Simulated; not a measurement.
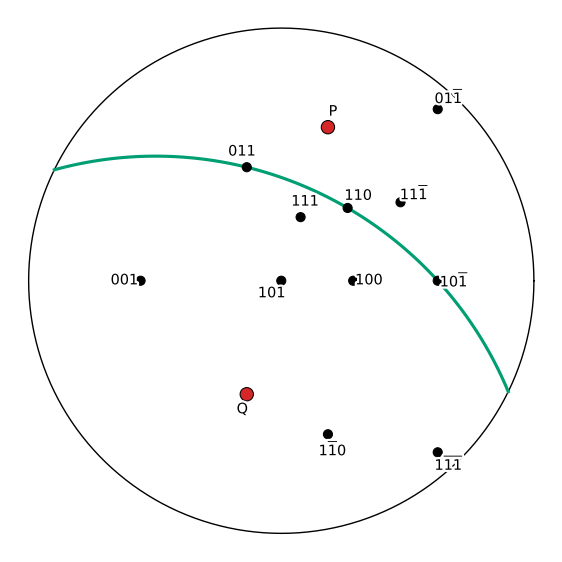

Stereographic projection of plane normals (upper hemisphere) centred on (1 0 1). Crystal: MnSb, the input geometry of an electronic-structure calculation (not necessarily at equilibrium). Geometry calculated from the standardised cell; symmetry tolerance 0.002 Å.

a = 4.140 Å, b = 4.140 Å, c = 5.790 Å, α = 90.00°, β = 90.00°, γ = 120.00°.

Index the poles marked P, Q.

Answer. P is (0 1 0), in four indices (0 1 −1 0), 64.8° from the centre; Q is (1 −1 1), in four indices (1 −1 0 1), 50.3° from the centre.

Which zone does the coloured great circle trace?

Answer. The zone [1 −1 1]: its poles satisfy h − k + l = 0.

What is the angle between the normals of (1 1 1) and (0 1 −1), and what are their d_hkl = 1/|g|?

Answer. 58.9°; d = 1.949 Å and 3.048 Å.

Timing: the run behind this (4 atoms in its input) needed 5.5 s of wall time on 2 threads (processor not recorded). The program was a development build.
